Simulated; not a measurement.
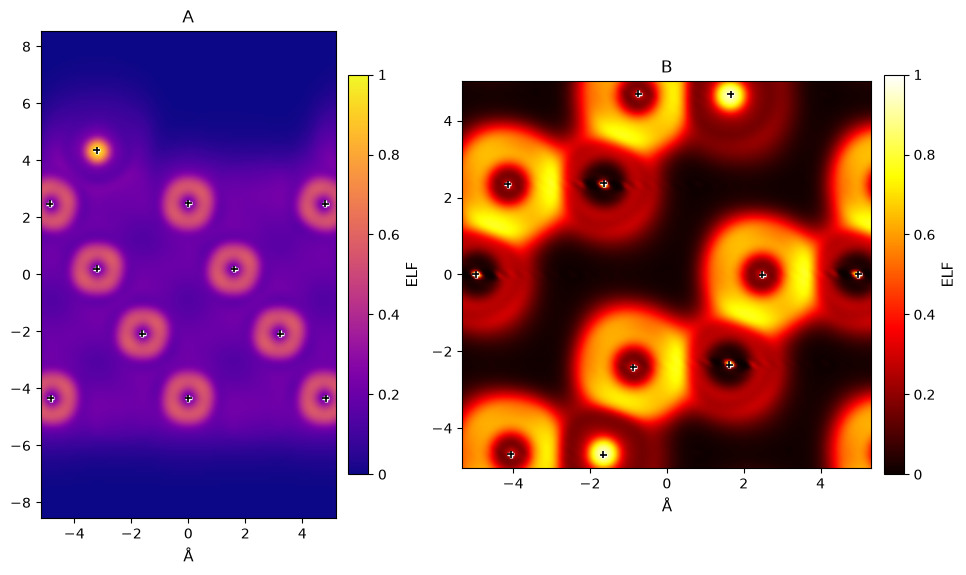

The electron localisation function of 2 systems, each on a plane through atoms (crosses mark nuclei in the plane).

The calculation used an electronic-structure code, DFT PBE, scalar-relativistic, plane waves, PAW.

System 1: CuPd₁₆ (slab), the (110) plane of the calculation cell, a cut from vacuum to vacuum. Computed without spin polarisation.

```xyz
17
Lattice="5.5754 0.0000 0.0000 -2.7877 4.8284 0.0000 0.0000 0.0000 25.8284" Properties=species:S:1:pos:R:3 pbc="T T T"
Pd    1.3938    0.8048    8.5001
Pd    0.0000    3.2190    8.5001
Pd    4.1815    0.8048    8.5001
Pd    2.7877    3.2190    8.5001
Pd    2.7877    1.6095   10.7761
Pd    1.3939    4.0237   10.7761
Pd    0.0000    1.6095   10.7761
Pd   -1.3938    4.0237   10.7761
Pd   -1.3919    2.4154   13.0436
Pd    0.0000    0.0000   13.0480
Pd    1.3918    2.4154   13.0436
Pd    0.0000    4.8261   13.0436
Pd    0.0000    3.2190   15.3552
Pd    1.4194    0.8195   15.3253
Pd    2.7877    3.1895   15.3253
Pd    4.1560    0.8195   15.3253
Cu    0.0000    0.0000   17.2038
```

System 2: Ga₁₅CuAs₁₆ (cell with a defect), the (101̄) plane of the calculation cell. Spin-polarised.

```cif
data_structure
_symmetry_space_group_name_H-M 'P 1'
_symmetry_Int_Tables_number 1
_cell_length_a 9.9513
_cell_length_b 9.9513
_cell_length_c 9.9513
_cell_angle_alpha 109.471
_cell_angle_beta 109.471
_cell_angle_gamma 109.471
_cell_volume 758.61
loop_
_atom_site_label
_atom_site_type_symbol
_atom_site_fract_x
_atom_site_fract_y
_atom_site_fract_z
_atom_site_occupancy
Cu1 Cu 0.25006 0.24965 0.49987 1
Ga1 Ga 0.49740 0.25100 0.25155 1
Ga2 Ga 0.75002 0.24961 0.99981 1
Ga3 Ga 0.00051 0.49561 0.49851 1
Ga4 Ga 0.25010 0.49861 0.24781 1
Ga5 Ga 0.00037 0.24825 0.74584 1
Ga6 Ga 0.75006 0.74962 0.49984 1
Ga7 Ga 0.49964 0.49783 0.99539 1
Ga8 Ga 0.75098 0.50167 0.75185 1
Ga9 Ga 0.00267 0.75390 0.25383 1
Ga10 Ga 0.49733 0.00141 0.50116 1
Ga11 Ga 0.25003 0.74966 0.99989 1
Ga12 Ga 0.74915 0.00071 0.25097 1
Ga13 Ga 0.49976 0.74534 0.74812 1
Ga14 Ga 0.00275 0.00366 0.00429 1
Ga15 Ga 0.25001 0.99755 0.74874 1
As1 As 0.24992 0.00867 0.50343 1
As2 As 0.49800 0.00032 0.25050 1
As3 As 0.74947 0.99900 0.99993 1
As4 As 0.00556 0.24597 0.49627 1
As5 As 0.25011 0.25334 0.25899 1
As6 As 0.00075 0.99968 0.75055 1
As7 As 0.75073 0.49956 0.50048 1
As8 As 0.49932 0.24892 0.99978 1
As9 As 0.75064 0.25028 0.74977 1
As10 As 0.00073 0.50020 0.24986 1
As11 As 0.49939 0.74969 0.49918 1
As12 As 0.25004 0.49897 0.99705 1
As13 As 0.74939 0.74959 0.24912 1
As14 As 0.49458 0.49060 0.74071 1
As15 As 0.00207 0.75235 0.00259 1
As16 As 0.25011 0.74688 0.74924 1
```

Which map belongs to which system?

Answer. Panel A is system 1, CuPd₁₆: the plane holds Pd and Cu. Cu–Pd (2.49 Å): the ELF is about 0.20 at the midpoint: no shared electron pair shows on this line. Panel B is system 2, Ga₁₅CuAs₁₆: the plane holds Cu, Ga and As. Cu–As (2.41 Å): the ELF is about 0.50 at the midpoint.

Time and hardware: of two timed runs behind this (PBE relaxation; inputs of 17 to 32 atoms), the shorter took 2.2 min of wall time and the longer 7.1 min, on 4 to 8 threads of AMD EPYC (Zen 3) or Arm Neoverse V2. Launch command of the longer: `dft run input.yaml --threads 4 --pin off --max-ram 10240MiB --backend cpu --events-out ev --progress --plain --runs-dir out`. The hosts were shared, and the program was a development build.
